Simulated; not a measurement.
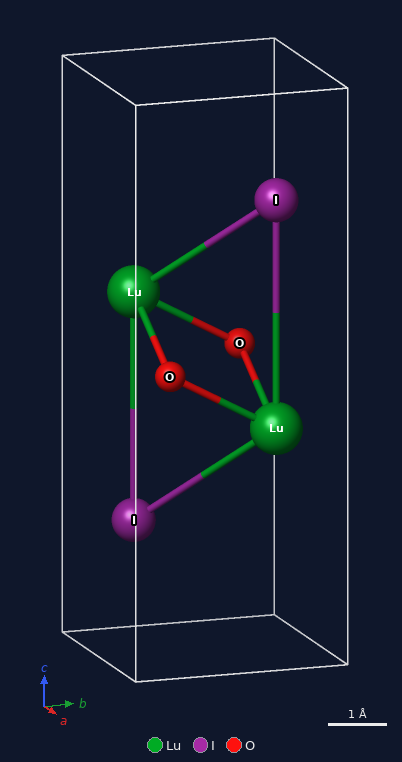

Shown here is a ball-and-stick view of the crystal, taken slightly off an axis. One simulation cell is framed, with atoms on its boundary repeated.

The calculation used DFT, PAW plane waves, PBE, with E_cut = 420 eV, the zone sampled with 8×8×4 points, Fermi-Dirac smearing of 0.1 eV, no spin polarisation.

> Give the Bader charge of each element.

Lu +2.07 e; I -0.69 e; O -1.38 e.

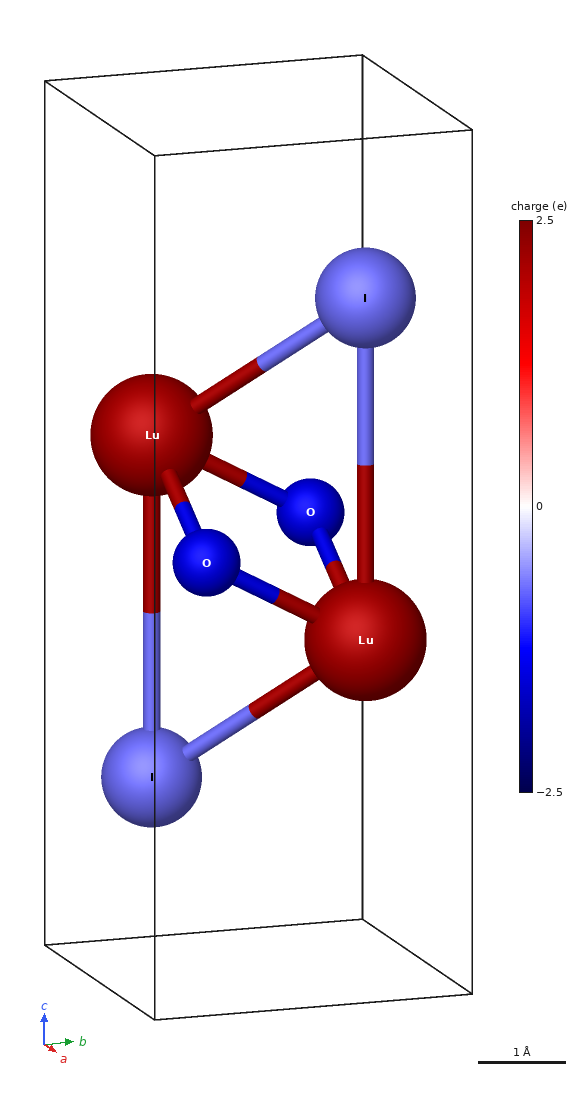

The atoms coloured by those charges.

The structure was taken from a measured structure from the Crystallography Open Database, scaled to 97.2 % of the listed volume. The final geometry of a relaxation with DFT, PAW plane waves, PBE is shown.

The run behind this (6 atoms in its input) took 4.5 min of wall time on 2 threads of Arm Neoverse V2, with a peak memory of 0.64 GiB. The host was shared, and the program was a development build.
